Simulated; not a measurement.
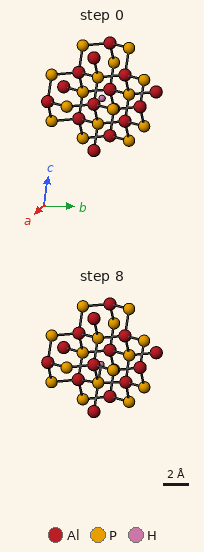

The structure of a defect cell of composition Al16P16H before (top) and after (bottom) a relaxation, at one scale.

A ball-and-stick model of the atoms within 5.0 Å of the atom that moves most (axes of the conventional cell (2 times the calculation's cell) (origin shifted)), seen slightly off an axis. Lengths and directions refer to the drawn axes.

Case: H interstitial, charge +0, atoms relaxed.

Computed with DFT PBEsol, scalar-relativistic, plane waves, PAW. Set-up: plane-wave cutoff 420 eV; k-point mesh 2 × 2 × 2; occupations gaussian; smearing width 0.02 eV; mesh shifted by (0.5, 0.5, 0.5); collinear spin; atoms relaxed in a fixed cell; force threshold 0.02 eV/Å; at most 60 steps.

Describe what moved and what it gained.

The H atom moves most: 0.49 Å roughly along [1 0 −3]. By element the largest moves are H 0.49 Å, P 0.18 Å, Al 0.07 Å. The lattice vectors keep their values. Near-neighbour distances that change, for instance: H–P 2.265 → 1.604 Å, Al–P 2.369 → 2.545 Å, Al–P 2.369 → 2.386 Å, Al–P 2.369 → 2.362 Å. New near contacts form: H–P (2.27 → 1.60 Å). Bond angles that change, for instance: P–Al–P 109.5° → 104.1°, Al–P–Al 109.5° → 105.4°, Al–P–Al 109.5° → 113.2°. Over 7 accepted moves (8 points after the start) the energy falls by 0.118 eV per cell of the calculation. Largest force component: 0.1 eV/Å at the start, 0.0035 eV/Å at the end. The line search rejected the trial step at point 5 of the run, counted from 0.

Time and hardware: a run of the PBEsol relaxation behind this (33 atoms in its input) needed 8 min of wall time on 4 threads of Arm Neoverse N1, with a peak memory of 1.6 GiB. The command was `dft run input.yaml --threads 4 --pin off --max-ram 8192MiB --backend cpu --events-out ev --progress --plain --runs-dir out`. The host was shared with other jobs. The program was a development build.
